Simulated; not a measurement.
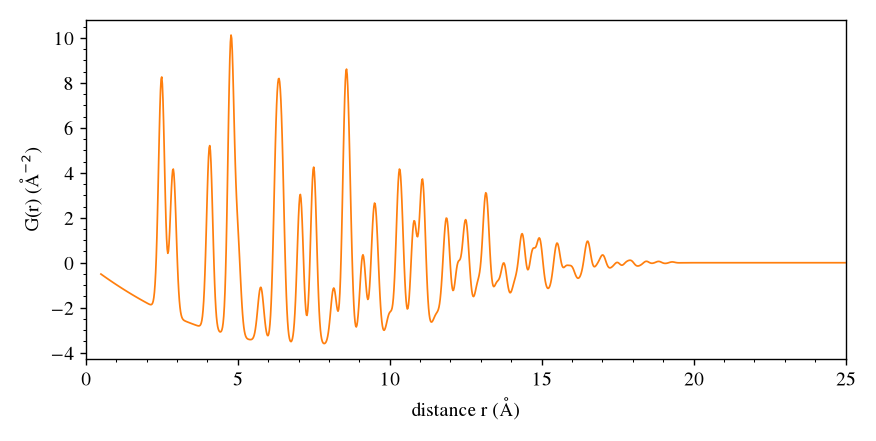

Computed X-ray G(r), with each pair weighted by the product of the atomic numbers (X-ray weights at Q = 0) and a uniform peak width σ = 0.10 Å, for spherical particles of Cr with the bulk structure: the bulk G(r) is multiplied by the envelope of a sphere of diameter D, 1 − 3r/2D + r³/2D³, with no surface relaxation. The number density is 0.0834 atoms per Å³. It is based on the input geometry of an electronic-structure calculation (not necessarily at equilibrium).

> Estimate the particle diameter.

About 20 Å (2.0 nm): the signal vanishes at r = D, fading from view somewhat earlier.

> Roughly how many atoms does one particle hold?

About 350 (number density 0.0834 Å⁻³ times πD³/6).

Cost: the calculation behind this (2 atoms in its input) needed 11 s of wall time on 2 threads (processor not recorded). The program was a development build.
